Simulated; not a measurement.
System: WS₂, space group P6_3/mmc (No. 194).

Input file:
```
crystal:
  lattice:
    - [3.18, 0.0, 0.0]
    - [-1.59, 2.753960784, 0.0]
    - [0.0, 0.0, 12.5]
  atoms:
    - { symbol: W, position: [0.6666666667, 0.3333333333, 0.75] }
    - { symbol: W, position: [0.3333333333, 0.6666666667, 0.25] }
    - { symbol: S, position: [0.6666666667, 0.3333333333, 0.375] }
    - { symbol: S, position: [0.3333333333, 0.6666666667, 0.875] }
    - { symbol: S, position: [0.6666666667, 0.3333333333, 0.125] }
    - { symbol: S, position: [0.3333333333, 0.6666666667, 0.625] }
hamiltonian:
  xc: pbe
  pseudopotentials: { kind: paw }
kpoints:
  mp_grid: { grid: [8, 8, 2] }
scf:
  occupations: { method: fixed }
phonons:
  method: dfpt
  dielectric: true
  rigid_motions: translations
```

Run as:
```bash
dft run input.yaml --threads 2 --pin off --max-ram 5632MiB --backend cpu --events-out ev --progress --plain --runs-dir out
```

How it was computed, with an electronic-structure code: Born effective charges by linear response at the zone centre, in units of the proton charge, Cartesian axes of the given cell; plane-wave DFT, no spin polarisation. Level: PBE.

| setting | value |
| --- | --- |
| k mesh | 8×8×2 |
| occupations | fixed |
| potentials | built-in PAW |
| wave cutoff | 420 eV |
| density cutoff | 1680 eV |
| program settings | xc grid level 2, xc grid task dfpt_response |

Describe the result: the mean Born effective charge of each atom. The cases: W 1; W 2; S 1; S 2; S 3; S 4.

W 1 and W 2 share the largest size, 0.50 e, and the charges add up to 0.00 e. The diagonal components of each atom differ by at most 0.12 e. The Born charge xx, in e, is −0.534 for W 1, −0.534 for W 2, 0.267 for S 1, 0.267 for S 2, 0.267 for S 3 and 0.267 for S 4. The Born charge zz, in e, is −0.418 for W 1, −0.418 for W 2, 0.209 for S 1, 0.209 for S 2, 0.209 for S 3 and 0.209 for S 4.

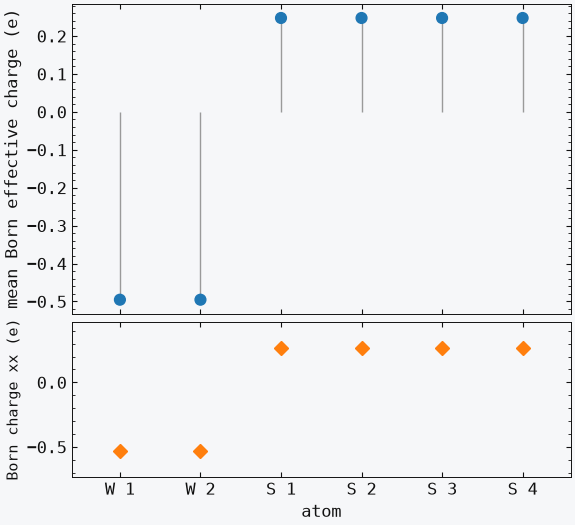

Caveats: spin-orbit coupling left out, heavy elements.

Run time: the PBE phonon run behind this took 2 min of wall time on 2 threads of Arm Neoverse V2, with a peak memory of 0.99 GiB. The host was shared, so the time is rough. The program was a development build.
